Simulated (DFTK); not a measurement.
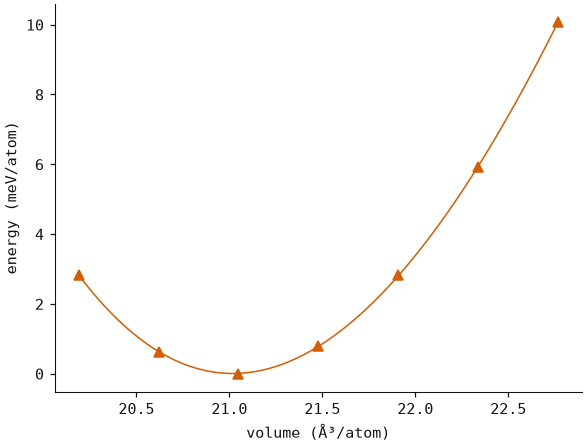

The figure shows the energy against volume.

Calculation (DFTK 0.8.2): plane-wave DFT, no spin polarisation; energies at scaled volumes of the given cell, shape and fractions fixed, counted from the fit's minimum, third-order Birch-Murnaghan fit. Level: PBEsol.

Q: For which of these solids was it computed?
A. SnS₂, P-3m1 (No. 164)
B. NaBi, P4/mmm (No. 123)
C. NaCl, Pm-3m (No. 221)

A: C, NaCl: energy from −0.01 meV/atom to 10.09 meV/atom, V0 21.02 Å³/atom, B0 25.7 GPa. The others give: SnS₂, energy from 0.13 meV/atom to 35.93 meV/atom, V0 22.77 Å³/atom, B0 79.7 GPa; NaBi, energy from 0.22 meV/atom to 14.23 meV/atom, V0 28.51 Å³/atom, B0 29.1 GPa.

For NaBi, limits of the calculation: coarse k mesh; spin-orbit coupling left out, heavy elements; shape and atomic fractions are frozen while scaling, which makes layered, chain and framework solids too stiff.

For SnS₂, limits of the calculation: shape and atomic fractions are frozen while scaling, which makes layered, chain and framework solids too stiff.

Time and hardware: 3 timed runs behind this (PBEsol equation of state; inputs of 2 to 3 atoms) took 2.5 to 11 min of wall time each, on one thread of various AMD EPYC and Intel Xeon processors. Launch command: `julia --threads=1 run.jl`. The hosts were shared, so the times are rough.
